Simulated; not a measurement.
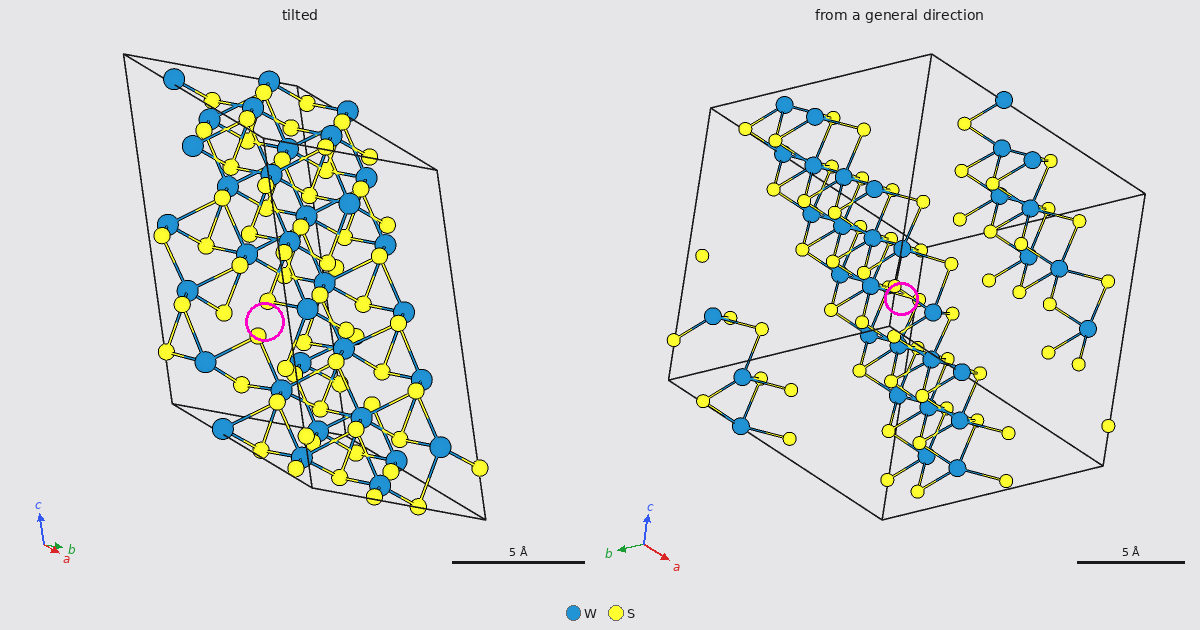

The crystal in a ball-and-stick representation, seen slightly off an axis and from a general direction. One supercell is framed, with atoms on its boundary repeated. The host is WS$_{2}$, in a cell of 72 sites, and the cell carries a charge of -2. A ring marks the defect's site.

> Describe the defect.

A tungsten vacancy. Around the empty site lie six S at about 2.4 to 2.6 Å.

Calculation details: unnamed code, DFT PBE, scalar-relativistic, plane waves, PAW; a plane-wave cutoff of 420 eV, the zone sampled with 1×1×1 points, Gaussian smearing of 0.01 eV, collinear spins.

> Is there a net spin in the supercell?

No net moment in this solution.

The atoms were relaxed in the host's cell with the program, DFT PBE, scalar-relativistic, plane waves, PAW.

Time and hardware: the PBE relaxation behind this (71 atoms in its input) took 1.7 min of wall time on 4 threads of Arm Neoverse V1, with a peak memory of 3.4 GiB. The machine was shared, so the time is rough. The program was a development build.
